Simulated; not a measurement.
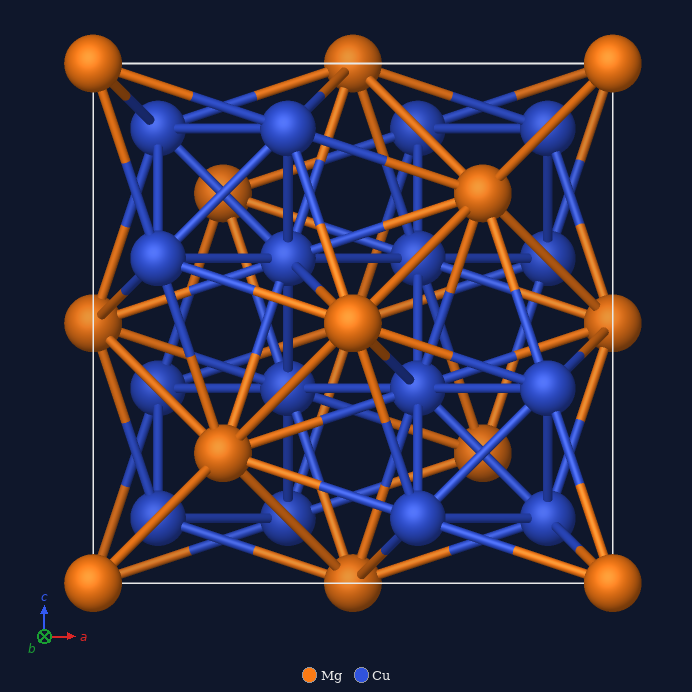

Shown here is a ball-and-stick view of the crystal, taken along the b axis. Atoms at the boundary of the conventional unit cell (the box) are drawn once for each face, edge or corner they touch.

The lattice constants are a = 6.94 Å, b = 6.94 Å, c = 6.94 Å, α = 90.00°, β = 90.00°, γ = 90.00°.

The composition is MgCu2.

Q: Name the lattice type.

A: Face-centred cubic.

Q: What does the coordination shell of Cu look like?

A: Each Cu has six Mg and six Cu (about 2.9 Å to Mg, 2.5 Å to Cu).

Q: What is the topology of the bonding, in broad terms?

A: The bonds build a three-dimensional framework.

Its origin is a structure as deposited in the Crystallography Open Database. Earlier steps of the study, as a rule a relaxation of our own, may have changed the cell and positions, so they can lie some per cent off the listed ones. It was run through an electronic-structure code as a DFT input.

Run time: a run of the PBEsol single point behind this (6 atoms in its input) needed 14 s on one thread of Arm Neoverse V1, with a peak memory of 0.45 GiB. The host was shared, and the program was a development build.
